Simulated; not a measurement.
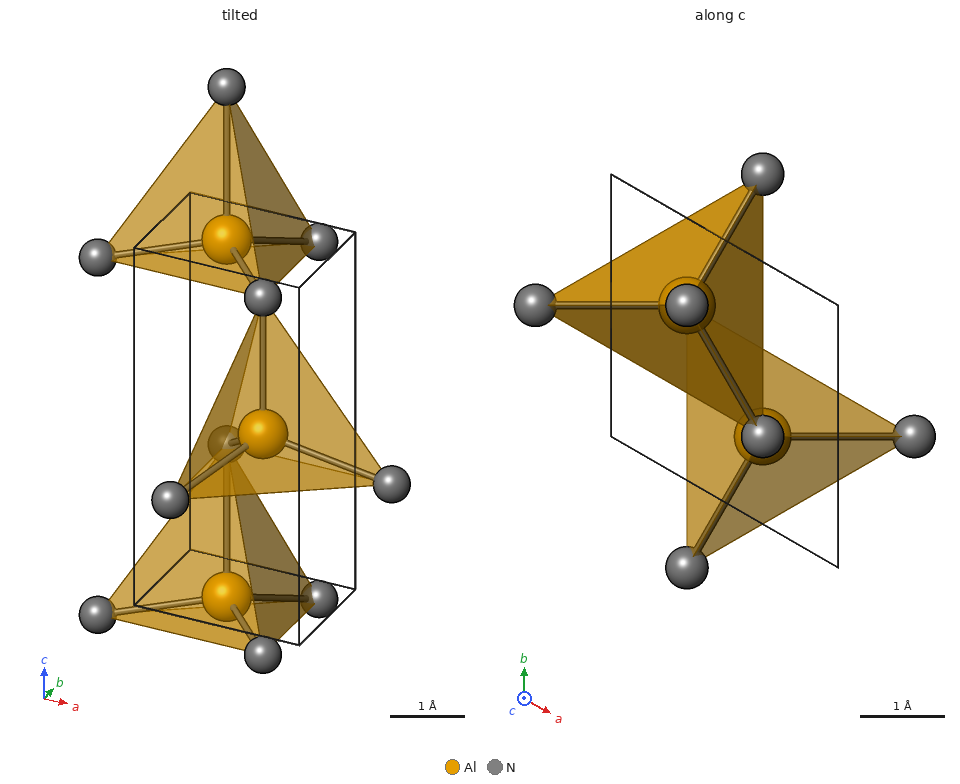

A polyhedral picture of a crystal structure, seen slightly off an axis and along the c axis. The parallelepiped is the conventional unit cell. Some atoms of the next cells are drawn as well.

The formula is AlN. The atoms follow space group P3m1 (No. 156); the Bravais lattice is primitive hexagonal. Content of the cell: 2 Al, 2 N (Z = 2). The polyhedra are AlN4 tetrahedra; they share corners. Al is linked to four N in a distorted tetrahedral arrangement at about 1.8 to 2.1 Å. The coordination shell of N holds four Al in a distorted tetrahedral arrangement at about 1.8 to 2.1 Å. The bonds build a three-dimensional framework.

Starting structure: a structure as deposited in the Crystallography Open Database. The cell was then strained or its atoms displaced on purpose. It was run through an electronic-structure code as a DFT input.

At this level of theory the run's own cell isn't at rest (force components up to 2.9 eV/Å), so its distances can differ from those at equilibrium, the more so the softer the solid.

Cost: the PBE single point behind this (4 atoms in its input) took 2 s on 2 threads of AMD EPYC 7R43 (Zen 3), with a peak memory of 0.4 GiB. Command: `dft run input.yaml --threads 2 --pin off --max-ram 5120MiB --backend cpu --events-out ev --progress --plain --runs-dir out`. The host was shared, and the program was a development build.
